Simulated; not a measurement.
# Calculations on Al2HgS4

## 1. Relaxation

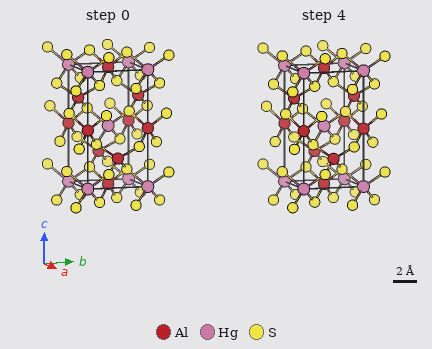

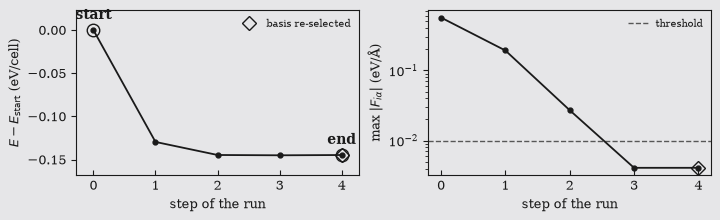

First and last geometry of a relaxation of a crystal of Al2HgS4 (built on the Al2HgS4-type type), with the history of the run. Style: ball-and-stick. Shown: the conventional cell (2 times the calculation's cell), slightly off an axis. Lengths and directions refer to the drawn axes.

Computed with DFT PBEsol, scalar-relativistic, plane waves, PAW. Set-up: plane-wave cutoff 420 eV; k-point mesh 6 × 6 × 6; occupations gaussian; smearing width 0.05 eV; no spin polarisation; cell and atoms relaxed; force threshold 0.01 eV/Å; at most 60 steps.

> What do the curves and the structures tell?

It converged. The largest moves relative to the cell, 0.082 Å, are those of S atoms. Al and Hg stay in place. The volume changes by −1.8 %, with a = b 5.524 → 5.500 Å (−0.4 %), c 10.327 → 10.232 Å (−0.9 %). Near-neighbour distances that change, for instance: Al–S 2.348 → 2.264 Å, Al–S 2.288 → 2.264 Å. Among the angles between lasting bonds that change: Al–S–Al 109.3° → 112.1°. The space group stays I-4 (No. 82). Over 3 accepted moves (4 points after the start) the energy falls by 0.145 eV per cell of the calculation. Largest force component left free by the constraints: 0.57 eV/Å at the start, 0.0041 eV/Å at the end. Pressure: −2.92 GPa at the start and 0.01 GPa at the end. At 1 point the geometry stayed and the basis and grid were re-selected for the new cell (energy shift of 0.3 meV per cell of the calculation at most each time).

## 2. Dynamics

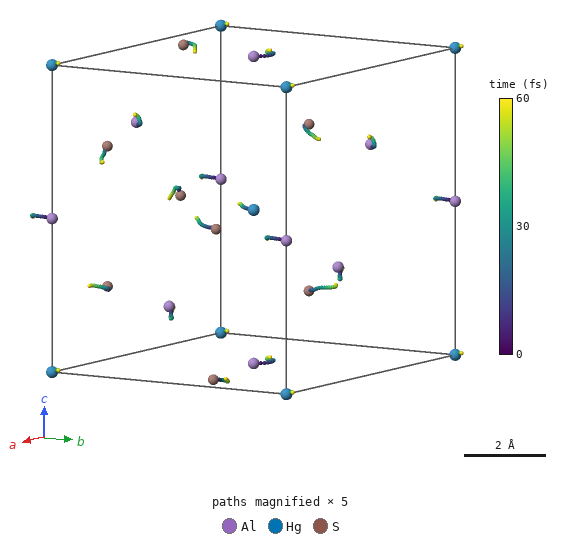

A Born-Oppenheimer molecular dynamics run of a 14-atom cell of Al$_{2}$HgS$_{4}$ (built on the Al2HgS4-type type), 60 fs long. Dots mark each atom's position at evenly spaced times, coloured by time; spheres stand at the starting positions. The excursions are magnified 5 times. Seen from a free direction in the reduced simulation cell.

All numbers below come from DFT PBEsol, scalar-relativistic, plane waves, PAW. Settings: plane-wave cutoff 420 eV; k-point mesh 3 × 3 × 3; Gaussian smearing 0.05 eV; Langevin thermostat (NVT); set temperature 150 K; time step 3 fs.

### Describe the motion.

In the second half of the run the atoms are, in the root-mean-square, this far from where they began (common drift taken out): S 0.09 Å, Al 0.08 Å, Hg 0.06 Å. The run lasts only 60 fs, too short to tell vibration from diffusion.

## 3. Dynamics

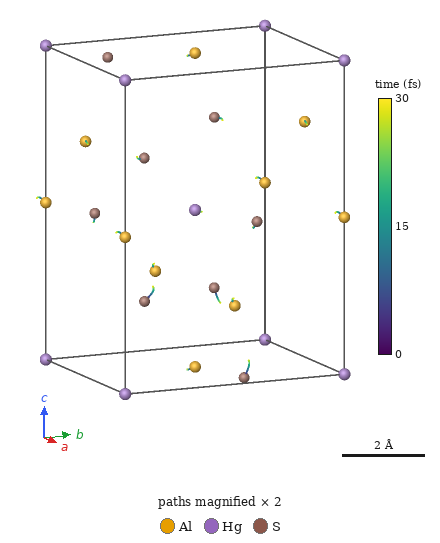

A Born-Oppenheimer molecular dynamics run of a 14-atom cell of Al₂HgS₄ (built on the Al2HgS4-type type), 30 fs long. Lines trace each atom's path, coloured by time; spheres stand at the starting positions. The excursions are magnified 2 times. Seen slightly off an axis in the reduced simulation cell.

These are results of DFT PBEsol, scalar-relativistic, plane waves, PAW, not measurements. Run with plane-wave cutoff 420 eV; k-point mesh 3 × 3 × 3; Gaussian smearing 0.05 eV; constant energy (NVE); velocities drawn for 900 K; time step 1.5 fs.

Q: What do the traces tell about the motion?

A: In the second half of the run the atoms are, in the root-mean-square, this far from where they began (common drift taken out): S 0.16 Å, Al 0.11 Å, Hg 0.06 Å. The run lasts only 30 fs, too short to tell vibration from diffusion.

Timing: 3 timed runs behind this (inputs of 7 to 14 atoms) took 22 s to 2.2 min of wall time each, on 8 threads (processor not recorded). Of these: PBEsol cell relaxation, 22 s. Launch command: `dft run input.yaml --threads 8 --pin off --max-ram 12288MiB --backend cpu --events-out ev --progress --plain --runs-dir out`. The program was a development build.
